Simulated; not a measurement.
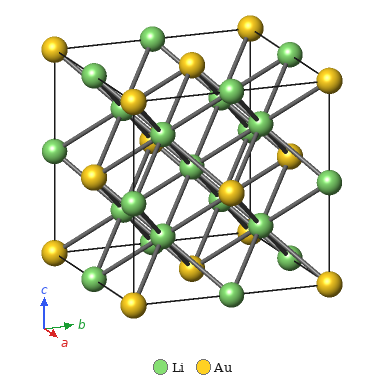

System: Li₃Au, space group Fm-3m (No. 225). The picture shows the conventional cell.

Input file:
```
crystal:
  lattice:
    - [0.0, 3.0301024432, 3.0301024432]
    - [3.0301024432, 0.0, 3.0301024432]
    - [3.0301024432, 3.0301024432, 0.0]
  atoms:
    - { symbol: Li, position: [0.25, 0.25, 0.25] }
    - { symbol: Li, position: [0.75, 0.75, 0.75] }
    - { symbol: Li, position: [0.5, 0.5, 0.5] }
    - { symbol: Au, position: [0.0, 0.0, 0.0] }
basis:
  ecutwfc: 420
kpoints:
  mp_grid: { grid: [12, 12, 12] }
hamiltonian:
  xc: lda
scf:
  occupations: { method: fermi_dirac, width: 0.15 }
output:
  eigenvalues: true
phonons:
  method: dfpt
  eigenvectors: true
```

Launched with:
```bash
dft run input.yaml --threads 1 --pin off --max-ram 3072MiB --backend cpu --events-out ev --progress --plain --runs-dir out
```

Calculation: harmonic phonon frequencies at the zone centre with atoms at rest in the given cell, without the long-range term of polar modes, the three translations left out, imaginary frequencies are negative; plane waves with PAW datasets, Γ-centred k mesh. Level: LDA, no spin polarisation.

wave cutoff 420 eV; k mesh 12×12×12; occupations Fermi–Dirac; smearing width 0.15 eV; volume relative to the relaxed cell 0.98; phonon method linear response.

What does the calculation give for the zone-centre optical phonon frequencies (the three acoustic modes are left out)?

No frequency is imaginary, so the structure is stable to these displacements (zone-boundary modes weren't tested here). The highest mode lies at 401.7 cm⁻¹. The optical modes lie at 195.1 (×3), 396.0 (×3), 401.7 (×3) cm⁻¹.

| frequency (cm⁻¹) |
| --- |
| 195.1 |
| 195.1 |
| 195.1 |
| 396.0 |
| 396.0 |
| 396.0 |
| 401.7 |
| 401.7 |
| 401.7 |

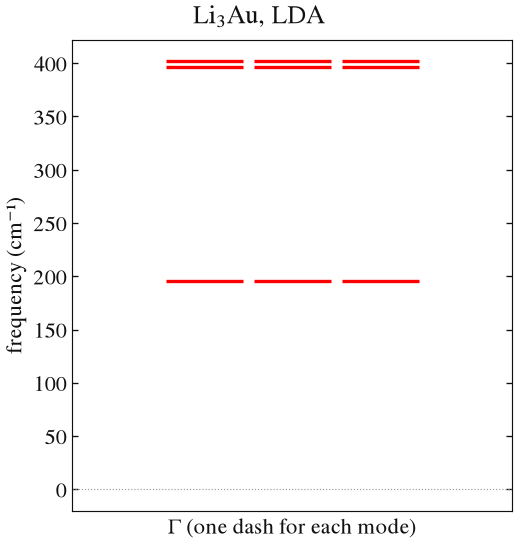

Caveats: metal sensitive to the k mesh.

The LDA phonon run behind this needed 57 s on one thread of Arm Neoverse V1, with a peak memory of 0.72 GiB. The host was shared, and the program was a development build.
